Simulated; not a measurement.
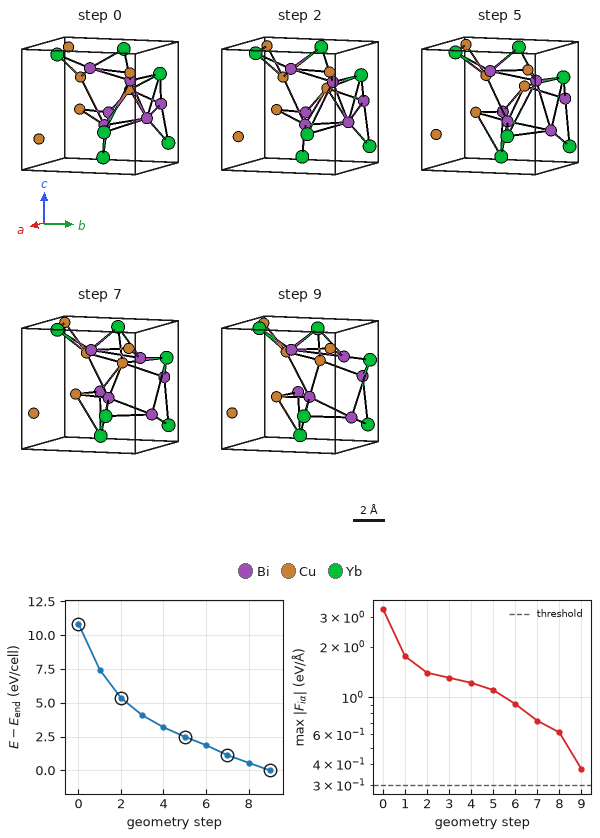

Frames of a relaxation of an amorphous cell of composition YbCuBi (coarse preliminary run), marked on the history of the run. Style: ball-and-stick. Shown: the cell of the calculation, slightly off an axis.

These are results of DFT PBE, scalar-relativistic, plane waves, PAW, not measurements.

Input file:
```yaml
crystal:
  lattice:
    - [8.0528454978, 0.0, 0.0]
    - [0.0, 8.0528454978, 0.0]
    - [0.0, 0.0, 8.0528454978]
  atoms:
    - { symbol: Bi, position: [0.4579414543, 0.5229711398, 0.3374364942] }
    - { symbol: Bi, position: [0.520127602, 0.920615832, 0.4158667851] }
    - { symbol: Bi, position: [0.0215402576, 0.3959122274, 0.3946191831] }
    - { symbol: Bi, position: [0.9256559355, 0.5721635476, 0.858176038] }
    - { symbol: Bi, position: [0.6802912535, 0.8348742955, 0.7416904779] }
    - { symbol: Bi, position: [0.1084763413, 0.8900060721, 0.4931479782] }
    - { symbol: Cu, position: [0.220927544, 0.6562232217, 0.6125057446] }
    - { symbol: Cu, position: [0.2436612703, 0.2246708816, 0.4367442808] }
    - { symbol: Cu, position: [0.3846767263, 0.1789104133, 0.964673231] }
    - { symbol: Cu, position: [0.8578101715, 0.0978089412, 0.2470064282] }
    - { symbol: Cu, position: [0.9898024808, 0.948027978, 0.8394708617] }
    - { symbol: Cu, position: [0.6313192797, 0.3782745878, 0.7468324313] }
    - { symbol: Yb, position: [0.8639605714, 0.6728765904, 0.3237124648] }
    - { symbol: Yb, position: [0.1648082512, 0.9752541395, 0.1782402215] }
    - { symbol: Yb, position: [0.1953048919, 0.4127910483, 0.0392605141] }
    - { symbol: Yb, position: [0.4694259172, 0.6980849579, 0.9756996543] }
    - { symbol: Yb, position: [0.8144380845, 0.2422280777, 0.9472478136] }
    - { symbol: Yb, position: [0.3150636867, 0.9580561428, 0.7647154214] }
basis:
  ecutwfc: 420
kpoints:
  mp_grid: { grid: [1, 1, 1] }
hamiltonian:
  xc: pbe
scf:
  occupations: { method: gaussian, width: 0.1 }
  convergence: { dr2_threshold: 0.0001 }
output:
  forces: true
  stress: false
  eigenvalues: true
relax:
  adjacent_minimum: "off"
  f_tol: 0.3
  max_steps: 10
```

Launched with:
```bash
dft run input.yaml --threads 8 --pin off --max-ram 14336MiB --backend cpu --events-out ev --progress --plain --runs-dir out
```

Question: Describe the path.

Answer: The relaxation stopped without meeting its thresholds, so the last structure isn't shown to be converged. It used up its limit of 10 steps. Over 9 geometry steps the energy falls by 10.860 eV per cell of the calculation. Largest force component: 3.4 eV/Å at the start, 0.37 eV/Å at the end. Bi2 moves most: 1.38 Å along [0 1 −3]. By element the largest moves are Bi 1.38 Å, Cu 1.18 Å, Yb 0.84 Å. The cell doesn't change. Among the contacts that change: Bi2–Cu9 4.326 → 2.683 Å, Cu7–Cu12 4.135 → 2.570 Å, Bi2–Cu7 3.584 → 5.056 Å, Bi2–Bi5 3.004 → 4.369 Å. New near contacts form: Bi2–Cu9 (4.33 → 2.68 Å), Cu12–Yb15 (4.24 → 3.15 Å), Cu12–Yb18 (4.24 → 3.00 Å), Cu7–Cu12 (4.14 → 2.57 Å). Near contacts open: Cu7–Yb18 (2.83 → 3.71 Å). Bond angles that change, for instance: Bi2–Bi1–Cu7 67.8° → 108.2°, Bi3–Cu8–Yb18 128.3° → 92.4°, Yb14–Bi6–Yb18 126.2° → 93.1°. From step 0 to 2: Cu9 moves most (0.33 Å), energy −5.500 eV per cell of the calculation. From step 2 to 5: Bi2 moves most (0.58 Å), energy −2.873 eV per cell of the calculation. From step 5 to 7: Bi2 moves most (0.34 Å), energy −1.357 eV per cell of the calculation. From step 7 to 9: Cu12 moves most (0.39 Å), energy −1.130 eV per cell of the calculation.

| step | E − E(0), meV/atom | largest force component, eV/Å |
| --- | --- | --- |
| 0 | 0.00 | 3.3506 |
| 1 | -189.31 | 1.7542 |
| 2 | -305.56 | 1.3988 |
| 3 | -376.62 | 1.3051 |
| 4 | -425.99 | 1.2174 |
| 5 | -465.20 | 1.1039 |
| 6 | -499.59 | 0.9118 |
| 7 | -540.58 | 0.7246 |
| 8 | -572.01 | 0.6174 |
| 9 | -603.33 | 0.3743 |

Limits of the set-up: the k-point mesh may be coarse for a cell with partly filled bands; the periodic images lie only 8.1 Å apart, so the values are limited by the cell's size; 4f states are treated without a Hubbard U.

Cost: the PBE relaxation behind this (18 atoms in its input) lasted 36 s of wall time on 8 threads of Arm Neoverse V1, with a peak memory of 0.74 GiB. The host was shared with other jobs. The program was a development build.
